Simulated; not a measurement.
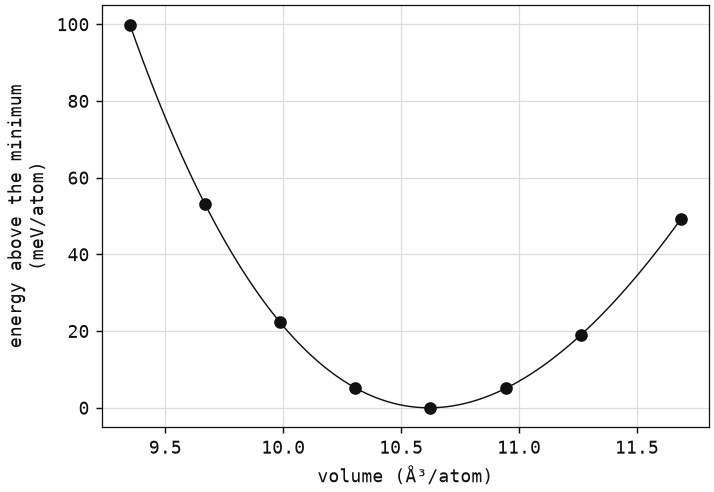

Plotted: energy above the minimum against volume for Ti₃O₅, space group C2/m (No. 12).

Starting cell:
```
CELL_PARAMETERS angstrom
4.81192 -1.92499 0.03456
4.81192 1.92499 0.03456
-0.24524 0.00000 9.17397
ATOMIC_POSITIONS crystal
Ti 0.05687 0.05687 0.35887
Ti 0.94313 0.94313 0.64113
Ti 0.77744 0.77744 0.26149
Ti 0.22256 0.22256 0.73851
Ti 0.13397 0.13397 0.04462
Ti 0.86603 0.86603 0.95538
O 0.95790 0.95790 0.15260
O 0.04210 0.04210 0.84740
O 0.87095 0.87095 0.44271
O 0.12905 0.12905 0.55729
O 0.24427 0.24427 0.24440
O 0.75573 0.75573 0.75560
O 0.58613 0.58613 0.34018
O 0.41387 0.41387 0.65982
O 0.67003 0.67003 0.05387
O 0.32997 0.32997 0.94613
```

Calculation: third-order Birch-Murnaghan fit to density functional energies at scaled volumes of the given relaxed cell, shape and atoms relaxed at each volume (as far as symmetry leaves them free); energies count from the fitted minimum; plane waves with PAW datasets, Γ-centred k mesh. Level: PBEsol, no spin polarisation.

- wave cutoff: 420 eV
- k mesh: 10×10×4
- occupations: Gaussian
- smearing width: 0.1 eV

From this curve and the settings, what does the calculation give for the pressure at the same points?

The pressure falls from 27.87 GPa at volume 9.349 Å³/atom to −13.54 GPa at 11.687 Å³/atom, and changes sign near 10.62 Å³/atom.

```csv
volume (Å³/atom),pressure (GPa)
9.349,27.87
9.668,19.38
9.987,12.00
10.306,5.59
10.624,-0.01
10.943,-4.81
11.262,-8.93
11.687,-13.54
```

Keep in mind: no spin polarisation, a magnetic state may lie lower.

Wall times with 16 atoms in the input, where recorded: PBEsol fixed-volume relaxation (7 runs), 72 s to 2.4 min each; PBEsol cell relaxation, 2.1 min. They ran on 4 threads of Intel Xeon 6975P-C (Granite Rapids). Launch command: `dft run input.yaml --threads 4 --pin off --max-ram 10240MiB --backend cpu --events-out ev --progress --plain --runs-dir out`. This isn't a like-for-like benchmark. The hosts were shared, so the times are rough. The program was a development build.
